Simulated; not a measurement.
System: AlGaAs₂, space group R3m (No. 160).

Starting cell:
```
CELL_PARAMETERS angstrom
2.02869 1.17127 6.62358
-2.02869 1.17127 6.62358
0.00000 -2.34253 6.62358
ATOMIC_POSITIONS crystal
Al 0.99973 0.99973 0.99973
Ga 0.50016 0.50016 0.50016
As 0.12465 0.12465 0.12465
As 0.62546 0.62546 0.62546
```

How it was computed, with an electronic-structure code: optical phonons of an insulator on the approach to the zone centre along x, y and z with the field of polar modes, imaginary frequencies are negative; plane waves with PAW datasets. Level: PBE, no spin polarisation.

wave cutoff 420 eV; k mesh 12×12×12; occupations fixed; pressure 0 GPa.

Describe the result: the polar optical modes, transverse and longitudinal, for each direction of approach to the zone centre.

Along x the polar lines lie at 233.4, 244.7, 253.3, 343.7, 347.9, 359.6 cm⁻¹; along y the polar lines lie at 233.4, 244.7, 253.3, 343.7, 347.9, 359.6 cm⁻¹; along z the polar lines lie at 241.7, 244.7, 343.7, 366.2 cm⁻¹ (lines above 2 % of the strongest).

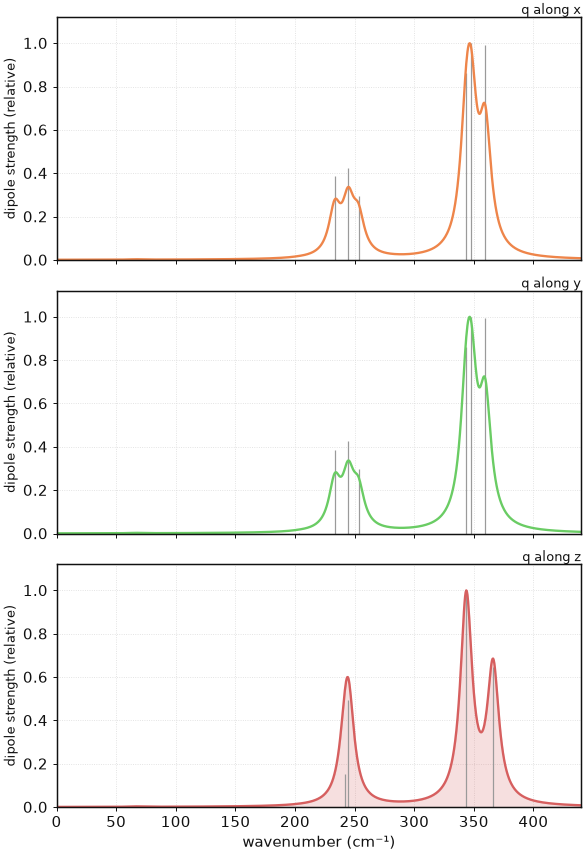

Lines are broadened by Lorentzians of 12 cm⁻¹ full width; each panel is scaled to its strongest line.

Note: a crossing between the sampled k points may be missed; response not fully shown to be converged on the k mesh.

Cost: a run of the PBE phonon calculation behind this needed 26 min on 2 threads of Intel Xeon 6975P-C (Granite Rapids), with a peak memory of 5.1 GiB. The command was `dft run input.yaml --threads 2 --pin off --max-ram 7168MiB --backend cpu --events-out ev --progress --plain --runs-dir out`. The host was shared, and the program was a development build.
